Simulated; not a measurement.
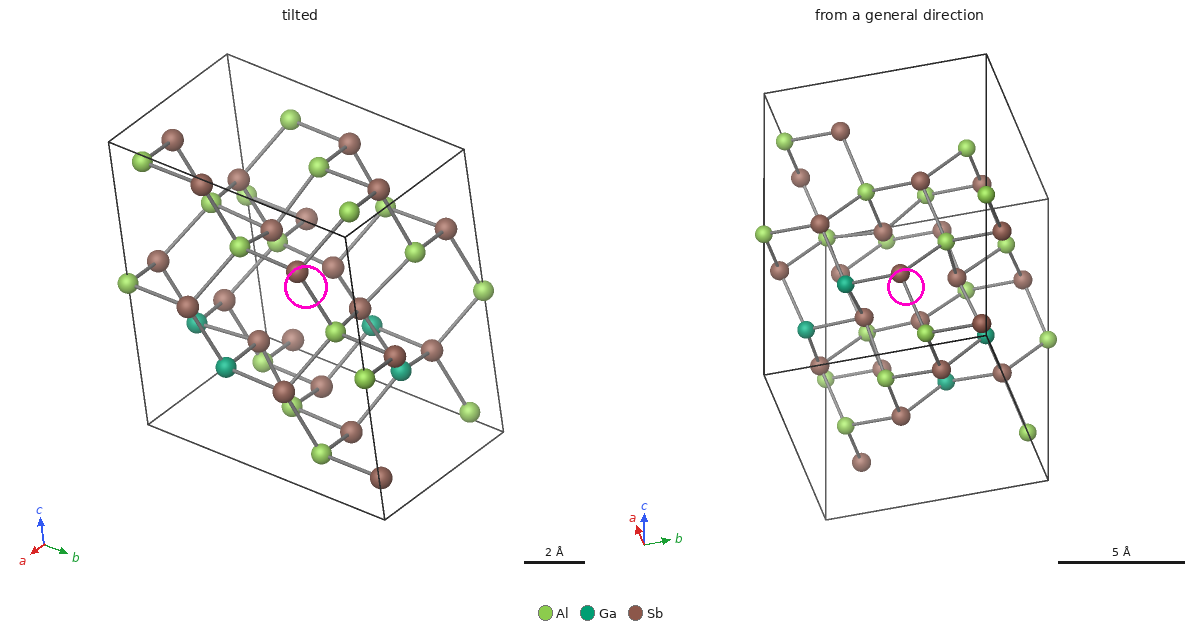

Shown here is a ball-and-stick view of the crystal, taken slightly off an axis and from a general direction. The lines enclose the supercell; boundary atoms appear with their images. The host is Al$_{4}$GaSb$_{5}$, in a cell of 40 sites, and the cell is neutral. A ring marks the defect's site.

> Name the defect and give its surroundings.

An aluminium vacancy. Around the empty site lie four Sb at about 2.5 Å.

The numbers come from an electronic-structure code, DFT PBE, scalar-relativistic, plane waves, PAW, using a plane-wave cutoff of 420 eV, a 2×2×2 sampling of the Brillouin zone, Gaussian smearing of 0.01 eV, collinear spins.

> Does the defective cell carry a moment?

Yes, a net moment of 1.5 μB per cell in this solution.

The atoms were relaxed in the host's cell with the program, DFT PBE, scalar-relativistic, plane waves, PAW.

The PBE relaxation behind this (39 atoms in its input) needed 17 min (wall time) on 4 threads of Arm Neoverse V2, with a peak memory of 5.6 GiB. The machine was shared with other jobs. The program was a development build.
